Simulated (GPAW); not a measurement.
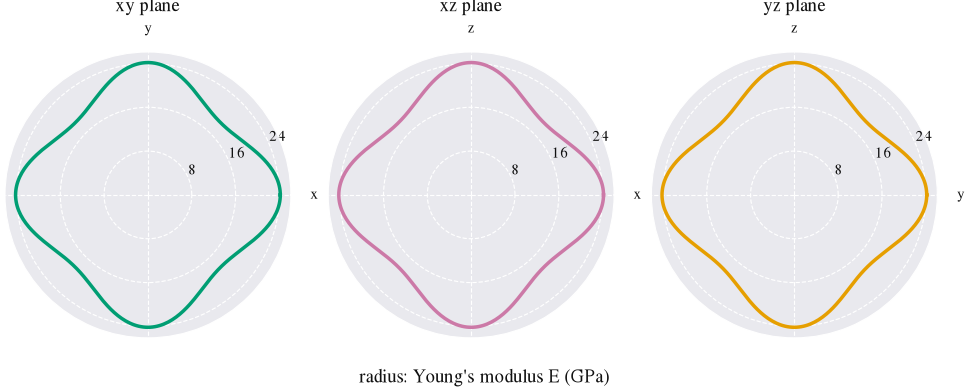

Plotted: Young's modulus as a function of direction in the xy, xz and yz planes.

Computed with GPAW 26.7.0: PAW DFT in plane waves, on a grid or in atomic orbitals, no spin polarisation; elastic constants in Voigt order on the axes of the given cell. Level: PBE.

> For which of these solids was it computed?
A. ScF₃, Pm-3m (No. 221), 16.5 Å³/atom
B. Li₃BrO, Pm-3m (No. 221), 12.9 Å³/atom
C. Cu₂O, Pn-3m (No. 224), 13.5 Å³/atom

C, Cu₂O: E along x, y, z: 24.2, 24.2, 24.2 GPa. The others give: ScF₃, E along x, y, z: 246, 246, 246 GPa; Li₃BrO, E along x, y, z: 67.5, 67.5, 67.5 GPa.

Run times: 3 timed runs behind this (PBE elastic-constant; inputs of 4 to 6 atoms) took 6.1 to 30 min of wall time each, on one thread of various Arm Neoverse and Intel Xeon processors. The hosts were shared with other jobs.
